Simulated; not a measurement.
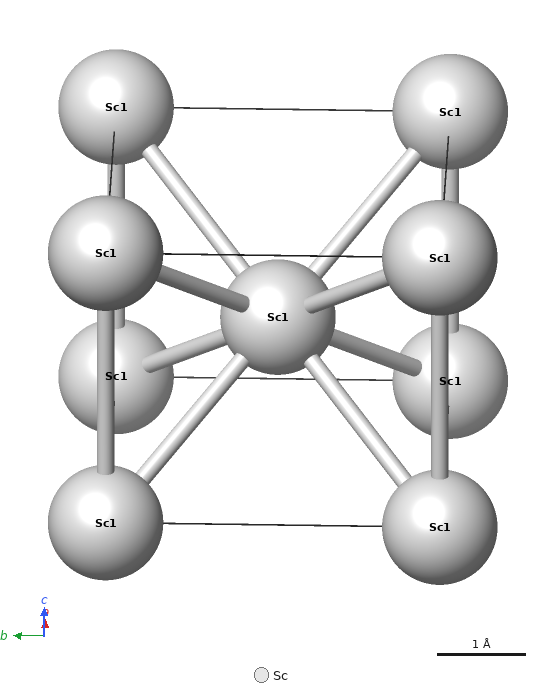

Reference structure: a symmetric starting cell of Sc. The picture is a ball-and-stick view of the conventional cell (2 times the calculation's cell), seen from a free direction. Lengths and directions refer to the drawn axes.

The calculation used DFT r2SCAN, scalar-relativistic, plane waves, PAW. Set-up: plane-wave cutoff 500 eV; k-point mesh 16 × 16 × 16; occupations gaussian; smearing width 0.1 eV; no spin polarisation.

Change: The cell is strained by +3.1 % along c and +4.6 % across it (volume +12.8 %), the atoms keeping their fractional coordinates. No relaxation follows. The starting cell wasn't computed here and needn't be at equilibrium, so the pressure needn't be due to the change alone.

What is the effect?

Among the bonded contacts that change: Sc–Sc 3.210 → 3.344 Å, Sc–Sc 3.435 → 3.542 Å. The space group stays I4/mmm (No. 139). The pressure is −5.7 GPa (not all of it need come from the change, since the unchanged cell can be under pressure at this level too). The principal stresses (compression positive) are −3.8 GPa along c and −6.6 GPa across it. All forces vanish by symmetry.

Drawn alike, the variant:

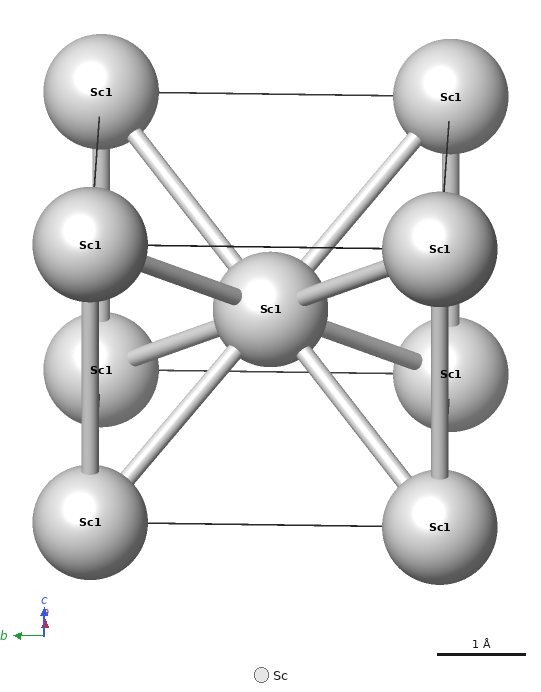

The r2SCAN single point behind this took 15 s on one thread (processor not recorded). The command was `dft run input.yaml --threads 1 --pin off --max-ram 1331MiB --backend cpu --events-out ev --progress --plain --runs-dir out`. The program was a development build.
